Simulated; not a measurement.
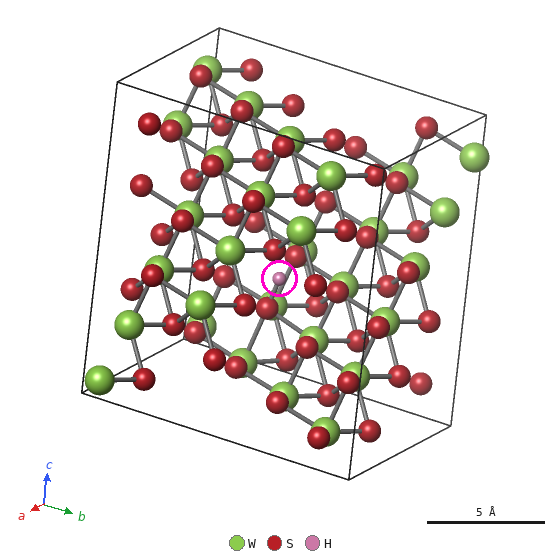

Ball-and-stick representation of a periodic structure, projected slightly off an axis. The parallelepiped is the supercell. The host is WS2, in a cell of 72 sites, and the cell is neutral. A ring marks the defect's site.

### Name the defect and give its surroundings.

An interstitial hydrogen atom. It is bonded to one S at about 1.4 Å. Some metal-metal contacts may not be counted.

All computed values are from DFT PBE, scalar-relativistic, plane waves, PAW. Settings: a basis cut at 420 eV, the zone sampled with 1×1×1 points, Gaussian smearing of 0.01 eV, collinear spins.

### Does the cell have a net magnetic moment?

Yes, a net moment of 1.0 μB per cell in this solution.

The atoms were relaxed in the host's cell with DFT PBE, scalar-relativistic, plane waves, PAW.

The PBE relaxation behind this (73 atoms in its input) took 7.2 min on 4 threads of Intel Xeon at 2.8 GHz (Skylake/Cascade Lake), with a peak memory of 3.5 GiB. The machine was shared, and the program was a development build.
